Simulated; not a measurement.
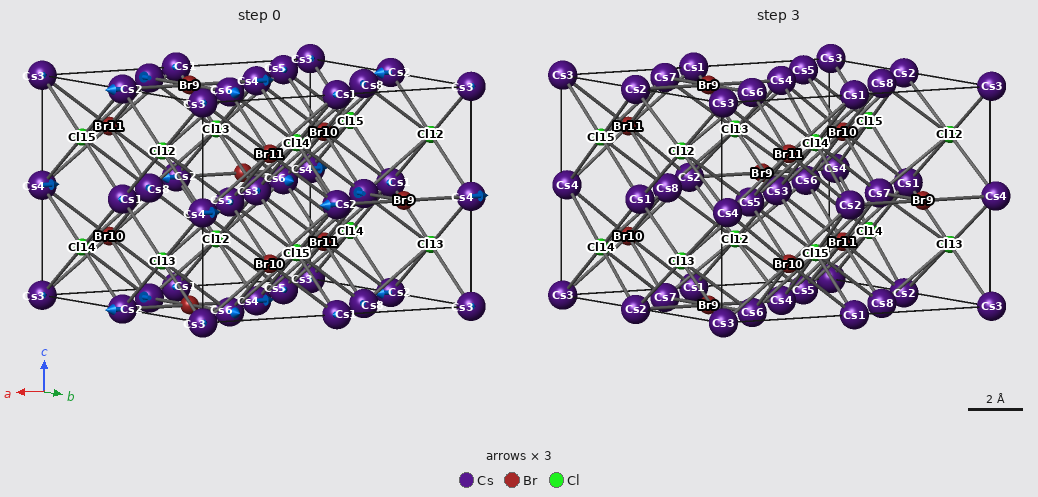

The structure of a defect cell of composition Cs8Br3Cl4 (cell charge +1) (started half-way along a vacancy jump, in the symmetry of that start) before (left) and after (right) a relaxation, at one scale. The blue arrows give the displacements, magnified 3 times.

The picture is a ball-and-stick view of the conventional cell (2 times the calculation's cell) (origin shifted), seen from a free direction. Lengths and directions refer to the drawn axes.

Computed with DFT PBEsol, scalar-relativistic, plane waves, PAW.

The input:
```yaml
crystal:
  lattice:
    - [0.0, 0.0, 8.3269546508]
    - [-5.8851337689, -5.8851337689, 4.1634773254]
    - [5.8851337689, -5.8851337689, 4.1634773254]
  atoms:
    - { symbol: Cs, position: [0.0, 0.25, 0.75] }
    - { symbol: Cs, position: [0.5, 0.25, 0.75] }
    - { symbol: Cs, position: [0.0, 0.75, 0.25] }
    - { symbol: Cs, position: [0.5, 0.75, 0.25] }
    - { symbol: Cs, position: [0.25, 0.25, 0.25] }
    - { symbol: Cs, position: [0.75, 0.25, 0.25] }
    - { symbol: Cs, position: [0.25, 0.75, 0.75] }
    - { symbol: Cs, position: [0.75, 0.75, 0.75] }
    - { symbol: Br, position: [0.5, 0.5, 0.5] }
    - { symbol: Br, position: [0.25, 0.0, 0.0] }
    - { symbol: Br, position: [0.75, 0.0, 0.0] }
    - { symbol: Cl, position: [0.5, 0.0, 0.5] }
    - { symbol: Cl, position: [0.0, 0.0, 0.5] }
    - { symbol: Cl, position: [0.5, 0.5, 0.0] }
    - { symbol: Cl, position: [0.0, 0.5, 0.0] }
total_charge: 1
basis:
  ecutwfc: 420
kpoints:
  mp_grid: { grid: [4, 4, 4] }
hamiltonian:
  xc: pbesol
scf:
  occupations: { method: gaussian, width: 0.05 }
output:
  forces: true
  stress: true
  eigenvalues: true
  write_density: true
  write_potential: true
  elf: true
  volumetric_format: npy
relax:
  adjacent_minimum: "off"
  f_tol: 0.02
  max_steps: 60
  escape_saddle: false
```

Run as
```bash
dft run input.yaml --threads 4 --pin off --max-ram 9216MiB --backend cpu --events-out ev --progress --plain --runs-dir out
```

**What changed between the two?**

After 3 geometry steps the energy has fallen by 0.894 eV per cell of the calculation. The largest force component goes from 1.8 to 0.0027 eV/Å. The largest moves, 0.25 Å, are those of Cs2, Cs4, Cs6 and Cs7. Cs2 goes along +a. Br and Cl stay in place. The lattice vectors keep their values. Near-neighbour distances that change, for instance: Cs2–Br9 2.943 → 3.197 Å, Cs2–Br10 3.604 → 3.400 Å, Cs1–Br10 3.604 → 3.548 Å. Among the angles between lasting bonds that change: Cl12–Cs1–Cl14 180.0° → 177.8°.

Limits of the set-up: the periodic images lie only 8.3 Å apart, so the values are limited by the cell's size; the cell is charged, on a uniform background, and energies carry no finite-size correction.

The PBEsol relaxation behind this (15 atoms in its input) took 2.5 min of wall time on 4 threads of Intel Xeon at 2.5 GHz (Skylake/Cascade Lake), with a peak memory of 1.7 GiB. The host was shared, and the program was a development build.
